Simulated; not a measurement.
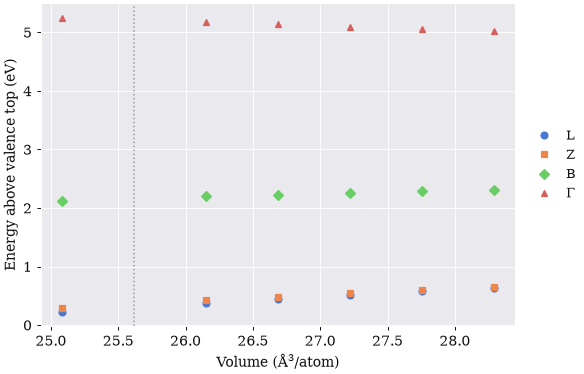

Lowest conduction level at each named k point, counted from the valence-band top at L. In reduced coordinates of the cell that was run, L is (0.5, 0, 0), Z is (0.5, 0.5, 0.5) and B is (0.75, 0.5, 0.25). One run is left out (dotted line).

System: PbS, space group R3m, 2 atoms in the primitive cell. The cell is scaled at fixed shape and fractional positions. At 26.69 Å³/atom, a = 4.225 Å, c = 10.356 Å (hexagonal axes). PBE, all-electron LAPW, no spin polarisation, no spin-orbit coupling, 8×8×8 k mesh, Fermi-Dirac smearing of 0.05 eV.

```
       volume  L (eV)  Z (eV)  B (eV)  Γ (eV)  pressure (GPa)
25.08 Å³/atom    0.23    0.29    2.12    5.24             4.9
26.15 Å³/atom    0.38    0.42    2.20    5.17             2.1
26.69 Å³/atom    0.45    0.48    2.23    5.14             0.9
27.22 Å³/atom    0.52    0.54    2.26    5.10            −0.1
27.75 Å³/atom    0.58    0.60    2.28    5.06            −1.1
28.29 Å³/atom    0.63    0.65    2.30    5.02            −2.0
```

### What does the missing run, at 25.62 Å³/atom, give?

Fits through the other points against the logarithm of the volume give 0.31 eV at L, 0.36 eV at Z, 2.16 eV at B and 5.21 eV at Γ (straight lines). The run itself gives 0.31, 0.35, 2.16 and 5.21 eV, within 0.01 eV of the estimates.

### What are the deformation potentials dE/d ln V?

Straight lines against ln V have slopes of +3.4 eV at L, +3.0 eV at Z, +1.5 eV at B and −1.9 eV at Γ.

The usual form of PbS is rocksalt. Spin-orbit coupling is left out, which matters for Pb.

Run times: 7 timed runs behind this (PBE single point; inputs of 2 atoms) took 21 to 23 s of wall time each (median 23 s), on one thread of Arm Neoverse V2. Launch command: `dft run input.yaml --threads 1 --pin off --max-ram 3072MiB --backend cpu --events-out ev --progress --plain --runs-dir out`. The hosts were shared, so the times are rough. The program was a development build.
